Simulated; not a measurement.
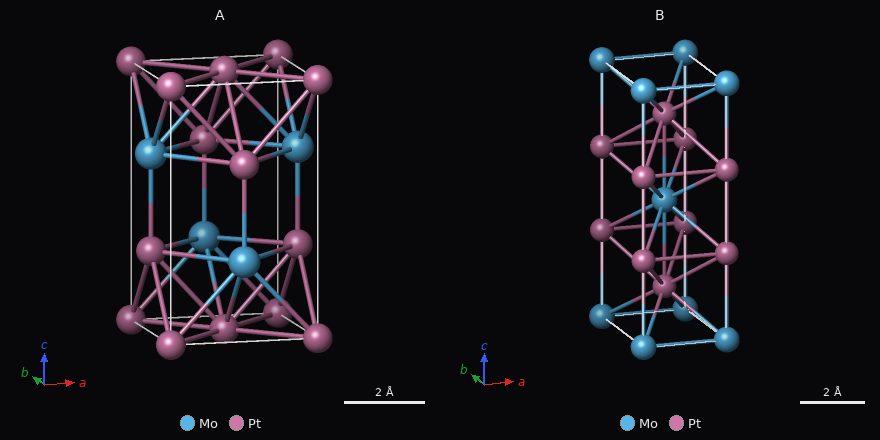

Two structures of MoPt2, each relaxed to rest (conventional cells in solid outline, small ones repeated, not to one scale). Method: DFT PBE, scalar-relativistic, plane waves, PAW, without spin polarisation.

**Which structures are these?**

A: 6 atoms a cell on a primitive tetragonal lattice, P4/nmm. B: 6 atoms a cell on a body-centred orthorhombic lattice, Immm.

**Which polymorph does the calculation favour, and by how much?**

B is lower, by 323 meV/atom at this level of theory (energies at zero smearing). Volumes: A 16.4, B 15.4 Å³/atom.

One or both may be structure types tried for this composition rather than known phases.

Run times: of two timed runs behind this (PBE cell relaxation), the shorter took 61 s of wall time and the longer 2.2 min, on one thread of Arm Neoverse V1 or Intel Xeon 6975P-C (Granite Rapids). Shared hosts; development build.
